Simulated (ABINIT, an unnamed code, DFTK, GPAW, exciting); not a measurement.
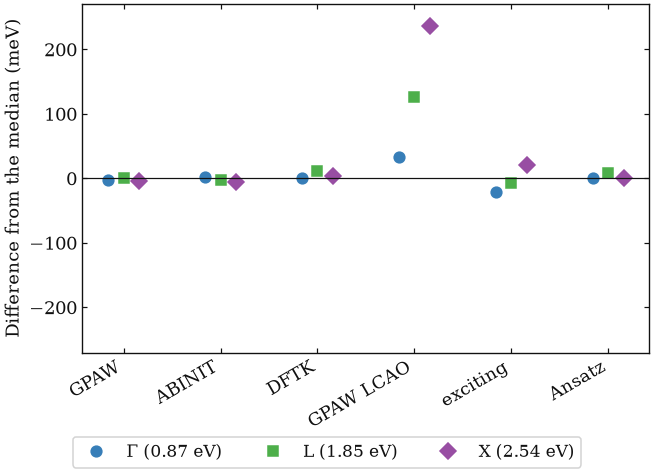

Lowest conduction level at each named k point, counted from the valence-band top at Γ, for zincblende CdTe, space group F-43m, 2 atoms in the primitive cell; cubic a = 6.410 Å. Six runs by five programs used PBE (no spin polarisation, no spin-orbit coupling) on the same cell and 6×6×6 k mesh. The plot shows each result less the median of the plane-wave and all-electron runs, which the legend gives. The cell is at 4 GPa in the unnamed code.

How well do the programs agree?

Answer. The plane-wave and all-electron programs (unnamed code, DFTK, exciting, GPAW and ABINIT) agree within 27 meV at these points; their potentials differ as well, also in the shells treated as valence. GPAW LCAO departs by up to +235 meV (at X).

| program | kind | valence electrons | Γ (eV) | L (eV) | X (eV) |
| --- | --- | --- | --- | --- | --- |
| GPAW | plane waves | 18 | 0.869 | 1.848 | 2.537 |
| ABINIT | plane waves | 18 | 0.875 | 1.845 | 2.534 |
| DFTK | plane waves | 36 | 0.873 | 1.859 | 2.544 |
| GPAW LCAO | local basis | 18 | 0.904 | 1.973 | 2.776 |
| exciting | all-electron | – | 0.850 | 1.840 | 2.561 |
| unnamed code | plane waves | 36 | 0.872 | 1.856 | 2.541 |

Settings. GPAW PAW data sets (gpaw-data 1.2.1), 450 eV cutoff, Fermi-Dirac smearing of 0.05 eV (GPAW 26.7.0). JTH PAW PBE v2.0, 463 eV cutoff, Fermi-Dirac smearing of 0.05 eV (ABINIT 10.8.3 (patched build)). SG15 1.2 (PBE), 952 eV cutoff, Fermi-Dirac smearing of 0.05 eV (DFTK). GPAW PAW data sets (gpaw-data 1.2.1), lcao:dzp basis, Fermi-Dirac smearing of 0.05 eV (GPAW 26.7.0). all-electron LAPW+lo, shipped species files, valence relativity iora*, Gaussian smearing of 0.005 eV (exciting). Unnamed-code PAW, 420 eV cutoff, fixed occupations (unnamed code).

Spin-orbit coupling is left out, which matters for Te. LDA, GGA and most meta-GGA functionals understate gaps. GPAW LCAO: the basis of atomic orbitals isn't converged, which shifts gaps and empty levels.

Wall time with 2 atoms in the input: PBE elastic-constant run in the unnamed code, 13 s on 2 threads. The hosts were shared, so the times are rough. The unnamed code was a development build.
